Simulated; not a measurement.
## Electronic structure of ThTe in real space

```xyz
2
Lattice="3.8270 0.0000 0.0000 0.0000 3.8270 0.0000 0.0000 0.0000 3.8270" Properties=species:S:1:pos:R:3 pbc="T T T"
Th    0.0000    0.0000    0.0000
Te    1.9135    1.9135    1.9135
```

Space group Pm-3m; computed pressure about −3 GPa in this cell.

Theory: DFT, LDA, PAW with the program's default frozen-core files, scalar-relativistic.

Core electrons are frozen (PAW), and the valence fields are smoothed inside the atomic spheres.

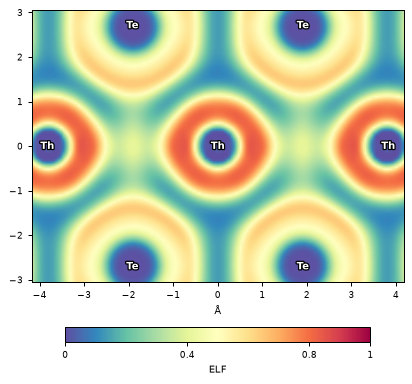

Figure 1. Electron localisation function on the (11̄0) plane of the conventional cell.

Read the bonding off the picture.

Answer. The section cuts through Th and Te sites.
Th–Te (3.31 Å): the ELF peaks at about 0.65 in the valence shell of Te, 1.2 Å from its nucleus, and drops to about 0.15 between the two atoms.
The features right at Th lie inside the PAW spheres, where the map follows smoothed inner orbitals and isn't to be read closely.

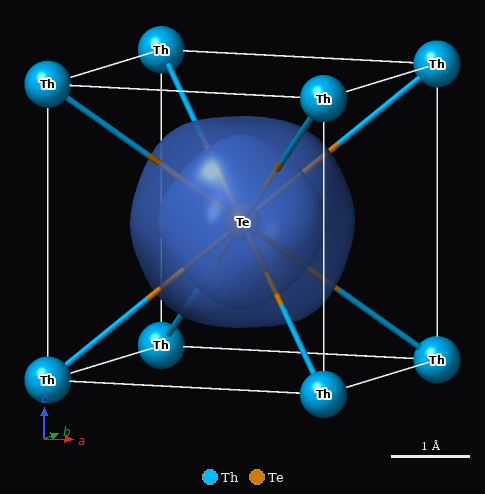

Figure 2. Isosurface of the ELF at 0.55 (blue), seen slightly off an axis. Core shells and regions of very low density are left out. Sticks mark near contacts.

Describe the localisation domains.

Answer. The ELF exceeds this value in one region wrapped around Te (its valence shell), counted in one cell of 2 atoms. Regions shared between cells count once.

Does the calculation make it a metal, or give it a gap?

Answer. It has no gap at the Fermi level in this calculation.

Cost: the run behind this (2 atoms in its input) needed 13 s of wall time on one thread of AMD EPYC 7571, with a peak memory of 0.51 GiB. Command: `dft run input.yaml --threads 1 --pin off --max-ram 2048MiB --backend cpu --events-out ev --progress --plain --runs-dir out`. The host was shared, so the time is rough. The program was a development build.
